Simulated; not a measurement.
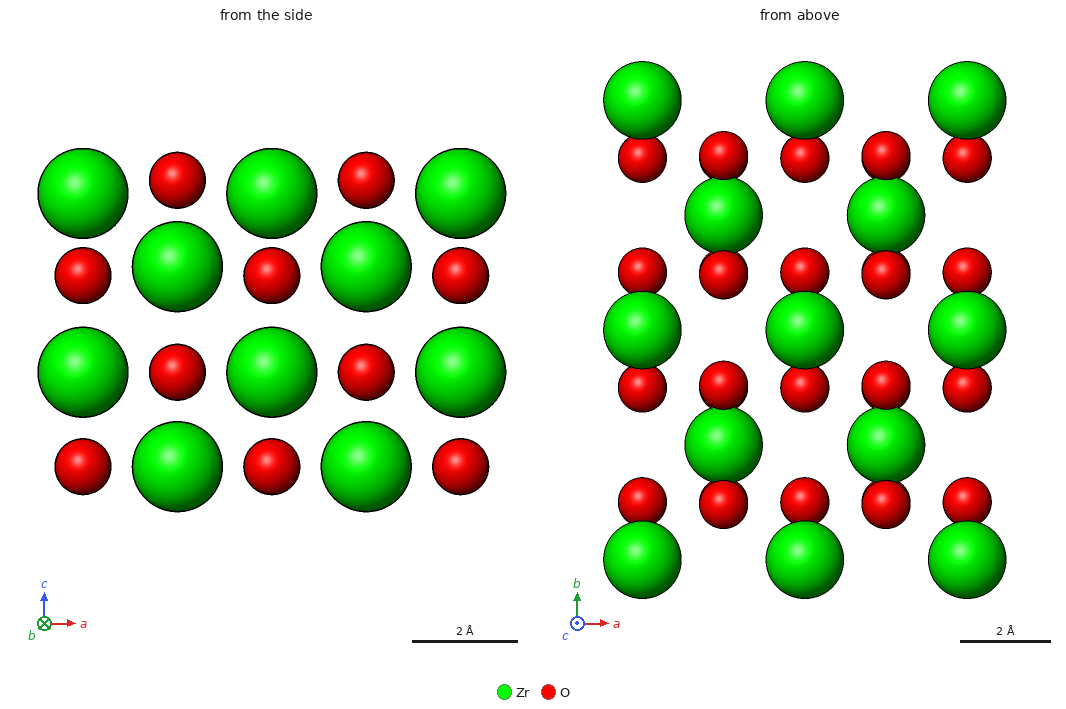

A spheres-only picture of a periodic slab, seen from the side and from above. The surface normal points up in side views; the vacuum is left out. 1×2 cells are drawn in the plane, with atoms at the edges repeated.

The cell holds 8 Zr, 16 O. The slab was cut from bulk ZrO2 (Fm-3m).

> Which atoms form the outer planes?

The top face ends in O and Zr, the bottom face in O and Zr. The two faces are alike.

> What is the thickness of the slab?

About 5 Å from the lowest to the highest atom.

> Write the layer sequence, upper face first.

Four planes: ZrO2 / ZrO2 / ZrO2 / ZrO2.

> Along which plane was the crystal cut?

(1 1 0).

Setup: DFT PBE, scalar-relativistic, plane waves, PAW; 420 eV cutoff, k-mesh 2×3×1, Gaussian smearing of 0.05 eV, no spin polarisation.

> Where are the valence and conduction edges, measured from the vacuum above the top face?

The valence edge lies 4.02 eV below it (ionisation potential) and the conduction edge 2.30 eV (electron affinity). These are Kohn-Sham band edges, only estimates of the true removal and addition energies, and on cut faces they can belong to dangling-bond states in place of the bulk bands.

The structure comes from a structure as deposited in the Crystallography Open Database, from which, or from its relaxed cell, a slab was cut. The atoms were relaxed in a fixed cell with the program, DFT PBE, scalar-relativistic, plane waves, PAW, but for twelve held in place.

Some atoms were held in place while the others relaxed, and force components of up to 4.4 eV/Å remain on the held ones.

A run of the PBE relaxation behind this (24 atoms in its input) needed 66 s on 4 threads of Intel Xeon Platinum 8259CL (Skylake/Cascade Lake), with a peak memory of 1.7 GiB. Launch command: `dft run input.yaml --threads 4 --pin off --max-ram 10240MiB --backend cpu --events-out ev --progress --plain --runs-dir out`. The host was shared, so the time is rough. The program was a development build.
